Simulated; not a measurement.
System: MoSe$_{2}$, space group R3m, 3 atoms in the primitive cell.

```cif
data_structure
_symmetry_space_group_name_H-M 'R3m:H'
_symmetry_Int_Tables_number 160
_cell_length_a 3.3201
_cell_length_b 3.3201
_cell_length_c 20.5794
_cell_angle_alpha 90.000
_cell_angle_beta 90.000
_cell_angle_gamma 120.000
_cell_volume 196.46
loop_
_atom_site_label
_atom_site_type_symbol
_atom_site_symmetry_multiplicity
_atom_site_Wyckoff_symbol
_atom_site_fract_x
_atom_site_fract_y
_atom_site_fract_z
_atom_site_occupancy
Mo1 Mo 3 a 0.66667 0.33333 0.00009 1
Se1 Se 3 a 0.00000 0.00000 0.25306 1
Se2 Se 3 a 0.33333 0.66667 0.08051 1
```

PBE, built-in PAW, no spin polarisation, no spin-orbit coupling, 7×7×7 k mesh, 420 eV cutoff.

What does the calculation give for the electronic structure? The path is Γ–L–B1|B–Z–Γ–X|Q–F–P1–Z|L–P.

The bands leave a gap. The gap along this path is 1.13 eV and indirect, from the valence-band top at Z to the conduction-band bottom between Γ and X; the smallest direct gap is 1.43 eV, between L and B1. The top valence level at Z is a single band, not degenerate (spin aside). The top valence band spans 1.3 eV and the lowest conduction band 1.5 eV. The direct gaps are 2.53 eV at L, 2.51 eV at P1 and 2.51 eV at P.

Spin-orbit coupling is left out, which matters for Mo and Se. LDA, GGA and most meta-GGA functionals understate gaps. In reduced coordinates of the cell that was run, L is (0.5, 0, 0), B1 is (0.5, 0.18, −0.18), B is (0.82, 0.5, 0.18), Z is (0.5, 0.5, 0.5), X is (0.34, 0, −0.34), Q is (0.66, 0.34, 0), F is (0.5, 0.5, 0), P1 is (0.66, 0.66, 0.18) and P is (0.82, 0.34, 0.34).

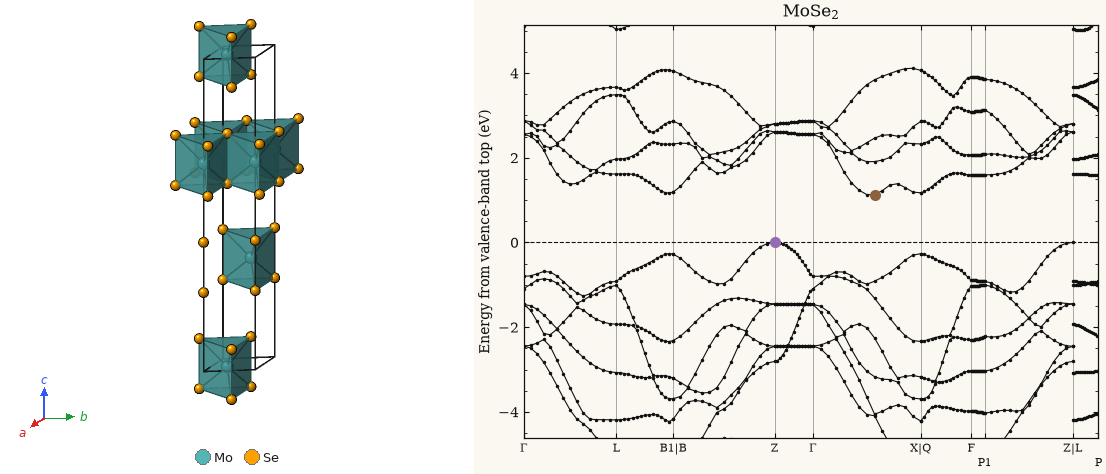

Band structure, beside the structure. Energies are counted from the top of the valence band.

The PBE band structure behind this (3 atoms in its input) took 12 s on 2 threads of Arm Neoverse V2, with a peak memory of 0.39 GiB. Command: `dft run input.yaml --threads 2 --pin off --max-ram 5632MiB --backend cpu --events-out ev --progress --plain --runs-dir out`. The host was shared with other jobs. The program was a development build.
